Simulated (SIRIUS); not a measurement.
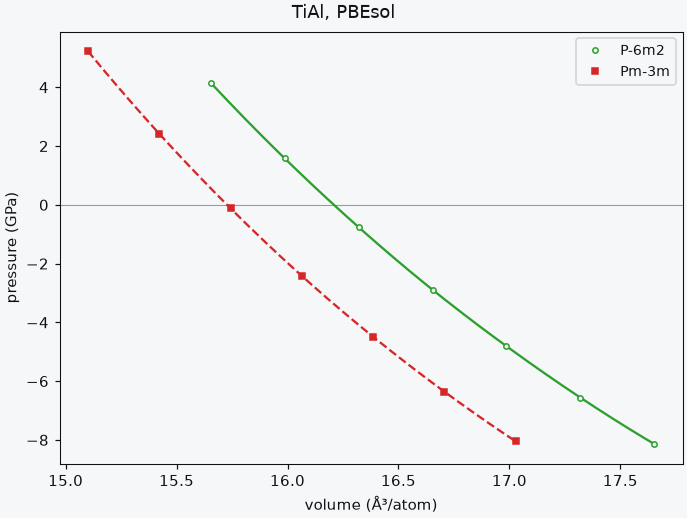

The figure shows the pressure against volume, with one curve for each structure, for TiAl.

Calculation (SIRIUS 7.12.0): plane-wave DFT, no spin polarisation; energies at scaled volumes of the given cell, shape and fractions fixed, counted from the fit's minimum, third-order Birch-Murnaghan fit. Level: PBEsol.

```json
{"setting": "occupations", "value": "Fermi–Dirac"}
{"setting": "smearing width", "value": "0.05 eV"}
{"setting": "potentials", "value": "dojo sr pbesol 0.4.1 standard"}
{"setting": "wave cutoff", "value": "1152 eV"}
{"setting": "density cutoff", "value": "4606 eV"}
```

Settings that differ: P-6m2: k mesh 11×11×6; Pm-3m: k mesh 8×8×8.

The numbers behind the figure:

P-6m2:
```tsv
volume (Å³/atom)	pressure (GPa)
15.65	4.15
15.99	1.58
16.32	-0.76
16.65	-2.89
16.99	-4.81
17.32	-6.56
17.65	-8.14
```

Pm-3m:
```tsv
volume (Å³/atom)	pressure (GPa)
15.10	5.23
15.42	2.42
15.74	-0.12
16.06	-2.42
16.39	-4.49
16.71	-6.36
17.03	-8.05
```

Keep in mind: the atomic fractions, and in a volume scan the shape, are frozen while scaling, which makes layered, chain and framework solids too stiff.

Timing: of two timed runs behind this (PBEsol equation of state; inputs of 2 atoms), the shorter took 7.5 min of wall time and the longer 10 min, on one thread of Intel Xeon Platinum 8175M (Skylake/Cascade Lake) or Intel Xeon Platinum 8259CL (Skylake/Cascade Lake). The hosts were shared with other jobs, which can slow a run.
